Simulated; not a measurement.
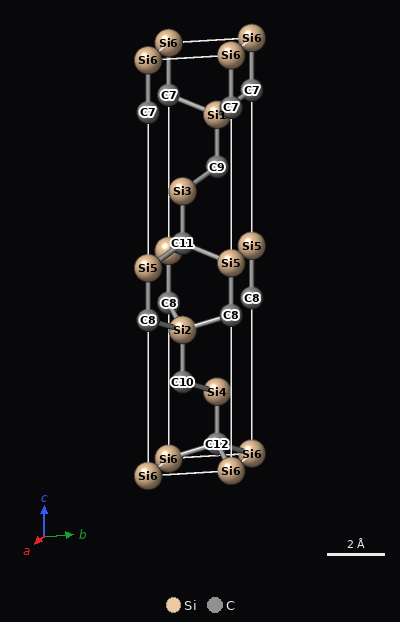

Fig. 1: The structure (ball-and-stick view of the cell of the calculation, seen slightly off an axis; atoms are numbered from 1 in the order of the input).

**Band-structure calculation of SiC (part 1 of 2)**

- system: SiC (P6₃mc, 12 atoms in the cell)
- method: DFT, LDA, plane waves, PAW, no spin polarisation

The structure derives from a Materials Project entry. The geometry comes from this level: r2SCAN. Figures and captions count atoms from 1; the log counts them from 0 in places.

What the program printed:
```
scf.n_extra_bands = 7 over 24 filled bands (N_el = 48.0): the run solves 31 bands
Engine: dft, aarch64-unknown-linux-gnu
Pseudopotentials: kind: paw
Pseudopotential: Si, paw, valence charge 4, recommended cutoff 420 eV (normal), Si.paw
Pseudopotential: C, paw, valence charge 4, recommended cutoff 420 eV (normal), C.paw
Functional definition: SPW92
  exchange = slater_x
  correlation = pw_c
Crystal: 12 atoms, lattice volume = 123.985 Å³
Basis set: ecut = 420 eV, 2415 PW (Γ)
Bands: 31, of which v1, the nominal top of the filled ones, is band 24 counted from 1 (23 counted from 0)
Symmetry: 12 space group operations
Space group: P63mc (ITA 186), of the structure as read, at distance tolerance 5.0e-5 Å
k-points: 38 of 288
Non-local potential: Si, projectors of the file, l = 0: 2, l = 1: 2, l = 2: 2
Non-local potential: C, projectors of the file, l = 0: 2, l = 1: 2, l = 2: 1
PAW form: soft (Blöchl's): semilocal exchange-correlation on the pseudo side does not see the compensation charge
PAW frozen core: Si, regenerated for the run's functional, and the local potential with it (the file was generated under x = pbe(κ = 0.804, μ = 0.2195149727645171), c = pbe(β = 0.06672455060314922))
PAW frozen core: C, regenerated for the run's functional, and the local potential with it (the file was generated under x = pbe(κ = 0.804, μ = 0.2195149727645171), c = pbe(β = 0.06672455060314922))
PAW one-centre angular grid: Si, 110 points (default); XC on 64 Gauss nodes
PAW one-centre angular grid: C, 110 points (default); XC on 64 Gauss nodes
Initial density: superposition of atomic densities (neutral atoms: chi_scale 0, normalization atom), corrected by the library's trained network
Initial wavefunctions: pseudopotential atomic-orbital guess
Functional: x = slater, c = lda
SCF iter   1: F=—  HF=-5113.211184 eV  |F-HF|=—  |Δ(HF+E_count)|=         —  Δρ=7.79e-3  dr2=7.90e-2  ethr=1.77e-3  ⟨swp⟩=4.9  Hψ=5144  notcnv=0  defer=178
preconditioner: auto → none  [insulator: Δε(μ)=1.905 eV  Ē_g=10.801 eV  n_scr=10 (ndim 8)  ℏωp=23.1 eV  f_vac=0.000  ε∞_Penn≈5.6]
SCF iter   2: F=—  HF=-5113.189141 eV  |F-HF|=—  |Δ(HF+E_count)|=   2.20e-2  Δρ=3.47e-3  dr2=7.21e-3  ethr=1.64e-4  ⟨swp⟩=2.1  Hψ=2279  notcnv=0  defer=190
SCF iter   3: F=—  HF=-5113.187388 eV  |F-HF|=—  |Δ(HF+E_count)|=   1.75e-3  Δρ=1.44e-3  dr2=1.22e-3  ethr=1.50e-5  ⟨swp⟩=2.1  Hψ=2005  notcnv=0  defer=190
SCF iter   4: F=—  HF=-5113.187472 eV  |F-HF|=—  |Δ(HF+E_count)|=   8.41e-5  Δρ=6.44e-4  dr2=1.66e-3  ethr=2.53e-6  ⟨swp⟩=3.2  Hψ=1999  notcnv=0  defer=190
SCF iter   5: F=—  HF=-5113.187105 eV  |F-HF|=—  |Δ(HF+E_count)|=   3.67e-4  Δρ=9.31e-5  dr2=1.50e-5  ethr=2.53e-6  ⟨swp⟩=2.5  Hψ=1709  notcnv=0  defer=190
SCF iter   6: F=—  HF=-5113.187098 eV  |F-HF|=—  |Δ(HF+E_count)|=   6.88e-6  Δρ=1.71e-5  dr2=3.50e-7  ethr=3.12e-8  ⟨swp⟩=2.1  Hψ=1806  notcnv=0  defer=121
SCF iter   7: F=-5113.187098 eV  HF=-5113.187098 eV  |F-HF|=6.33e-8  |Δ(HF+E_count)|=   3.78e-8  Δρ=7.23e-6  dr2=8.76e-8  ethr=2.08e-10  ⟨swp⟩=18.4  Hψ=10715  notcnv=0
SCF 1 converged in 7 iterations: F = -5113.187098 eV  dr2 = 8.76e-8
  greatest PAW one-centre occupation: 0.638 electrons in one spin orbital (limit 2), on the C atom at site 7 (counted from 0), in its partial waves of l = 0
NSCF: frozen V_eff on 7 k-points
SCF converged after 7 iterations
Free energy (F): -5113.187098 eV
Harris-Foulkes:  -5113.187098 eV  (|F-HF|=6.33e-8)
Internal energy: -5113.187098 eV  (E = F + TS)
E sigma→0 (E₀):  -5113.187098 eV
Fermi energy:    9.306571 eV
--- Per-component energies (eV) ---
  E_band       = 162.840446
  E_kinetic    = 814.625281
  E_local      = -638.619120  (includes V_loc(G=0)·N_el)
  E_nonlocal   = 323.518732
  E_hartree    = 191.342503
  E_xc         = -628.420064
  E_vxc        = -656.447482  (∫ρ·V_xc dr)
  E_paw        = -3467.875994  (= ΣΔE_a)
  E_vpaw       = -62.921923  (= ΣTr[D̂ρ^β])
  E_aug_tail   = 0.000082  (compensation charges beyond the density's cutoff)
  E_ewald      = -1708.641496
  E_core_change = 0.882979  (= ΣΔE_core)
  E_smearing   = -0.000000  (= −TS)
  E_closure    = 0.000000  (closes the sum)
  Σ components = -5113.187098   (vs F -5113.187098, Δ=0.00e0)
--- Forces (eV/Å), atoms counted from 1 ---
  atom   1  Si    -0.00000000     0.00000000    -0.00113054
  atom   2  Si     0.00000000    -0.00000000    -0.00113054
  atom   3  Si    -0.00000000     0.00000000     0.00015147
  atom   4  Si     0.00000000    -0.00000000     0.00015147
  atom   5  Si    -0.00000000    -0.00000000     0.00976470
  atom   6  Si     0.00000000     0.00000000     0.00976470
  atom   7  C     -0.00000000     0.00000000    -0.00214730
  atom   8  C      0.00000000    -0.00000000    -0.00214730
  atom   9  C      0.00000000     0.00000000     0.00192748
  atom  10  C     -0.00000000     0.00000000     0.00192748
  atom  11  C      0.00000000     0.00000000    -0.00852772
  atom  12  C     -0.00000000     0.00000000    -0.00852772
  max |Σ_I F_I| component: 7.62e-5 eV/Å
--- Stress (GPa, compression-positive) ---
       -4.161486      -0.000000       0.000000
        0.000000      -4.161486      -0.000000
        0.000000      -0.000000      -4.240967
  P = ⅓ Tr σ = -4.1880 GPa (-41.880 kbar)
--- Band table (eV; the first three rows and the last of 38) ---
  k-point 0: bands = ["-6.0754", "-5.5506", "-5.5170", "-4.0088", "-3.9818", "-2.4555", "0.6931", "3.0748", "3.1115", "6.8932", "6.9184", "8.1598", "8.1598", "8.3474", "8.3474", "8.4540", "8.4540", "8.9240", "8.9240", "9.0033", "9.0033", "9.2673", "9.3066", "9.3066", "14.4489", "14.6173", "15.0265", "15.5435", "15.6449", "15.9302", "16.1326"]
  k-point 1: bands = ["-5.9392", "-5.9392", "-4.8735", "-4.8735", "-3.0194", "-3.0194", "1.4758", "1.4758", "4.9832", "4.9832", "8.2191", "8.2191", "8.2191", "8.2191", "8.5452", "8.5452", "8.6681", "8.6681", "8.6681", "8.6681", "9.2104", "9.2104", "9.2104", "9.2104", "14.5148", "14.5148", "15.2575", "15.2575", "15.9853", "15.9853", "16.2267"]
  k-point 2: bands = ["-5.9542", "-5.4311", "-5.3971", "-3.8949", "-3.8677", "-2.3527", "0.8041", "3.1545", "3.1916", "6.8469", "6.8815", "7.4772", "7.7484", "7.8476", "7.9206", "8.1635", "8.2432", "8.4769", "8.5598", "8.8303", "8.8684", "8.8916", "9.1898", "9.2590", "14.7391", "14.9350", "15.1642", "15.6105", "15.7826", "15.8326", "16.0248"]
  k-point 37: bands = ["-1.4667", "-1.4667", "-1.3326", "-1.3326", "-1.2834", "-1.2834", "1.8374", "1.8374", "2.0069", "2.0069", "2.3995", "2.3995", "3.4982", "3.4982", "4.0325", "4.0325", "4.4444", "4.4444", "6.2482", "6.2482", "6.6575", "6.6575", "7.0361", "7.0361", "12.8867", "12.8867", "13.5794", "13.5794", "14.7143", "14.7143", "16.5734"]
```

File bands.tsv:
```
# k_distance	band_0	band_1	band_2	band_3	band_4	band_5	band_6	band_7	band_8	band_9	band_10	band_11	band_12	band_13	band_14	band_15	band_16	band_17	band_18	band_19	band_20	band_21	band_22	band_23	band_24	band_25	band_26	band_27	band_28	band_29	band_30
# fermi_ev = 9.306571
# lock_threshold_ev = 1e-6
# [0, 0, 0] at k_distance = 0.000000
# [0.5, 0, 0] at k_distance = 1.178438
# [0.3333333333, 0.3333333333, 0] at k_distance = 1.858810
# [0, 0, 0.5] at k_distance = 3.235349
# [0.5, 0, 0.5] at k_distance = 4.413788
# [0.3333333333, 0.3333333333, 0.5] at k_distance = 5.094159
# [0, -0.5, 0.213542] at k_distance = 7.550165
# levels_relative_to = fermi_ev
# free_energy_ev = -5113.187098
# largest_residual_norms_ev = 5.105e-4 6.290e-4 6.951e-4 5.813e-4 6.046e-4 6.338e-4 9.756e-4 1.040e-3 7.962e-4 7.412e-4 5.690e-4 6.091e-4 9.762e-4 9.673e-4 8.507e-4 8.734e-4 8.818e-4 9.029e-4 1.196e-3 1.243e-3 1.415e-3 1.586e-3 1.063e-3 9.716e-4 7.863e-4 8.455e-4 1.223e-3 1.485e-3 1.017e-3 1.651e-3 1.545e-3
0.000000	-15.381991	-14.857160	-14.823556	-13.315407	-13.288330	-11.762036	-8.613502	-6.231725	-6.195051	-2.413331	-2.388157	-1.146799	-1.146799	-0.959142	-0.959142	-0.852589	-0.852589	-0.382612	-0.382612	-0.303221	-0.303221	-0.039315	0.000000	0.000000	5.142369	5.310694	5.719912	6.236953	6.338345	6.623658	6.826076
1.178438	-11.866776	-11.703128	-11.499585	-10.985703	-10.841032	-10.355637	-8.456082	-8.138656	-7.860307	-7.822317	-6.891741	-6.659275	-4.633769	-4.466700	-3.237891	-3.073363	-2.932210	-2.842930	-2.814689	-2.262892	-1.816485	-1.789168	-1.672750	-1.103499	1.979410	2.160094	3.139510	3.829470	4.498097	4.548443	5.433819
1.858810	-10.773709	-10.773709	-10.649025	-10.629207	-10.589380	-10.589380	-7.506661	-7.506661	-7.446906	-7.103748	-6.774140	-6.774140	-6.039832	-6.039832	-5.701703	-4.777128	-4.579761	-4.579761	-3.374721	-3.374721	-3.172811	-2.222343	-2.078260	-2.078260	3.397307	3.397307	3.700010	5.002276	6.120122	6.120122	6.557428
3.235349	-15.245765	-15.245765	-14.180045	-14.180045	-12.326014	-12.326014	-7.830796	-7.830796	-4.323389	-4.323389	-1.087464	-1.087464	-1.087464	-1.087464	-0.761333	-0.761333	-0.638461	-0.638461	-0.638461	-0.638461	-0.096163	-0.096163	-0.096163	-0.096163	5.208265	5.208265	5.950906	5.950906	6.678778	6.678778	6.920115
4.413788	-11.808456	-11.808456	-11.291423	-11.291423	-10.524581	-10.524581	-8.437323	-8.437323	-7.479657	-7.479657	-7.080440	-7.080440	-4.202745	-4.202745	-3.485158	-3.485158	-3.133391	-3.133391	-2.359289	-2.359289	-1.721009	-1.721009	-1.310224	-1.310224	2.019841	2.019841	3.356506	3.356506	4.732504	4.732504	5.424885
5.094159	-10.773287	-10.773287	-10.639209	-10.639209	-10.589979	-10.589979	-7.469201	-7.469201	-7.299706	-7.299706	-6.907060	-6.907060	-5.808347	-5.808347	-5.274058	-5.274058	-4.862121	-4.862121	-3.058374	-3.058374	-2.649076	-2.649076	-2.270516	-2.270516	3.580108	3.580108	4.272854	4.272854	5.407692	5.407692	7.266846
7.550165	-11.855755	-11.736287	-11.447704	-11.096474	-10.726222	-10.388211	-8.471523	-8.262594	-7.758378	-7.652644	-6.984179	-6.766706	-4.511916	-4.359956	-3.218773	-3.202766	-3.172214	-2.982296	-2.644719	-2.054871	-2.043832	-1.649217	-1.572119	-1.143134	1.974142	2.126644	3.189672	3.642882	4.554522	4.768169	5.216768
```

File rho_z.tsv:
```
# z_ang	rho[e/angstrom^3]
# format = dft-planar-average/11
# lattice	3.078310506	-0.000000000	0.000000000
# lattice	-1.539155253	2.665895099	0.000000000
# lattice	0.000000000	0.000000000	15.108218905
# sites	12
# site	14	0.000000000	1.777263399	12.584849509
# site	14	1.539155253	0.888631699	5.030740057
# site	14	1.539155253	0.888631699	10.069608707
# site	14	0.000000000	1.777263399	2.515499254
# site	14	0.000000000	0.000000000	7.549807241
# site	14	0.000000000	0.000000000	15.103916693
# site	6	0.000000000	0.000000000	13.210170638
# site	6	0.000000000	0.000000000	5.656061186
# site	6	0.000000000	1.777263399	10.696659645
# site	6	1.539155253	0.888631699	3.142550193
# site	6	1.539155253	0.888631699	8.181616732
# site	6	0.000000000	1.777263399	0.627507280
0.000000	4.138380e-1
0.139891	5.021040e-1
0.279782	5.793410e-1
0.419673	6.238378e-1
0.559564	6.237323e-1
0.699455	5.849235e-1
0.839345	5.222626e-1
0.979236	4.479558e-1
1.119127	3.727319e-1
1.259018	3.076044e-1
1.398909	2.596742e-1
1.538800	2.302416e-1
1.678691	2.163196e-1
1.818582	2.136069e-1
1.958473	2.201398e-1
2.098364	2.387762e-1
2.238255	2.757689e-1
2.378146	3.355688e-1
2.518036	4.157030e-1
2.657927	5.042926e-1
2.797818	5.814141e-1
2.937709	6.252708e-1
3.077600	6.242601e-1
3.217491	5.846683e-1
3.357382	5.214747e-1
3.497273	4.468814e-1
3.637164	3.716782e-1
3.777055	3.068470e-1
3.916946	2.593368e-1
4.056837	2.303053e-1
4.196727	2.166800e-1
4.336618	2.141546e-1
4.476509	2.208421e-1
4.616400	2.397257e-1
4.756291	2.771519e-1
4.896182	3.375594e-1
5.036073	4.183012e-1
5.175964	5.071910e-1
5.315855	5.840686e-1
5.455746	6.271788e-1
5.595637	6.250742e-1
5.735528	5.840637e-1
5.875418	5.193137e-1
6.015309	4.435764e-1
6.155200	3.680047e-1
6.295091	3.034291e-1
6.434982	2.564761e-1
6.574873	2.280478e-1
6.714764	2.149243e-1
6.854655	2.127342e-1
6.994546	2.195103e-1
7.134437	2.381283e-1
7.274328	2.748643e-1
7.414219	3.342132e-1
7.554109	4.138380e-1
7.694000	5.021040e-1
7.833891	5.793410e-1
7.973782	6.238378e-1
8.113673	6.237323e-1
8.253564	5.849235e-1
8.393455	5.222626e-1
8.533346	4.479558e-1
8.673237	3.727319e-1
8.813128	3.076044e-1
8.953019	2.596742e-1
9.092910	2.302416e-1
9.232800	2.163196e-1
9.372691	2.136069e-1
9.512582	2.201398e-1
9.652473	2.387762e-1
9.792364	2.757689e-1
9.932255	3.355688e-1
10.072146	4.157030e-1
10.212037	5.042926e-1
10.351928	5.814141e-1
10.491819	6.252708e-1
10.631710	6.242601e-1
10.771601	5.846683e-1
10.911491	5.214747e-1
11.051382	4.468814e-1
11.191273	3.716782e-1
11.331164	3.068470e-1
11.471055	2.593368e-1
11.610946	2.303053e-1
11.750837	2.166800e-1
11.890728	2.141546e-1
12.030619	2.208421e-1
12.170510	2.397257e-1
12.310401	2.771519e-1
12.450292	3.375594e-1
12.590182	4.183012e-1
12.730073	5.071910e-1
12.869964	5.840686e-1
13.009855	6.271788e-1
13.149746	6.250742e-1
13.289637	5.840637e-1
13.429528	5.193137e-1
13.569419	4.435764e-1
13.709310	3.680047e-1
13.849201	3.034291e-1
13.989092	2.564761e-1
14.128982	2.280478e-1
14.268873	2.149243e-1
14.408764	2.127342e-1
14.548655	2.195103e-1
14.688546	2.381283e-1
14.828437	2.748643e-1
14.968328	3.342132e-1
```

The LDA single point behind this (12 atoms in its input) took 5.6 s of wall time on 4 threads of Arm Neoverse V2, with a peak memory of 0.49 GiB. Launch command: `dft run input.yaml --threads 4 --pin off --max-ram 7372MiB --backend cpu --events-out ev --progress --plain --runs-dir out`. The host was shared with other jobs. The program was a development build.
